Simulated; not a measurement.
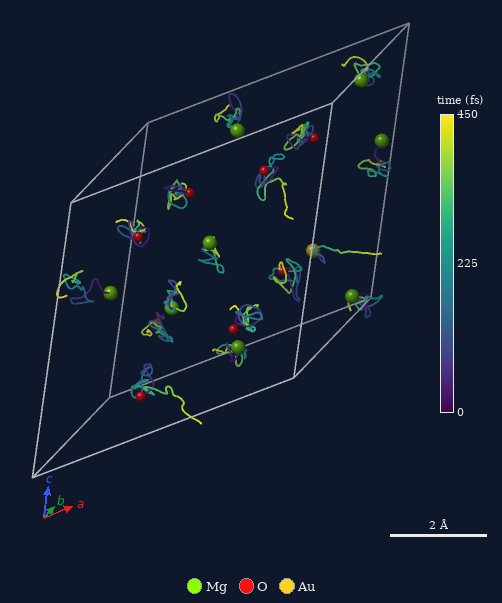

A Born-Oppenheimer molecular dynamics run of MgO with an interstitial Au (17 atoms in the cell), 450 fs long. It starts from the last geometry of an earlier run, with fresh velocities. Lines trace each atom's path, coloured by time; spheres stand at the starting positions. Seen slightly off an axis in the reduced simulation cell.

These are results of an electronic-structure code, DFT LDA, scalar-relativistic, plane waves, PAW, not measurements. Set-up: plane-wave cutoff 420 eV; k-point mesh 2 × 2 × 2; Fermi-Dirac smearing 0.05 eV; spin collinear; low-accuracy preset; Langevin thermostat (NVT); set temperature 2100 K; time step 1.5 fs; friction 0.02 per fs.

What do the traces tell about the motion?

Answer. Root-mean-square distances from the starting positions over the second half, with the common drift of all atoms taken out: Au 0.85 Å, Mg 0.60 Å, O 0.50 Å. Against the typical shortest distance between atoms in the first frame, about 1.8 Å these are large excursions, but over 450 fs one can't yet tell strong vibration from the start of diffusion.

Limits of the set-up: the k-point mesh is coarse for a cell with partly filled bands; the program's low-accuracy preset was used; the periodic images lie only 5.9 Å apart, so the values are limited by the cell's size.

Cost: 30 min on 2 threads of Arm Neoverse V1, with other jobs on the host, peak memory 0.51 GiB.

PAW datasets: the set soft_1.
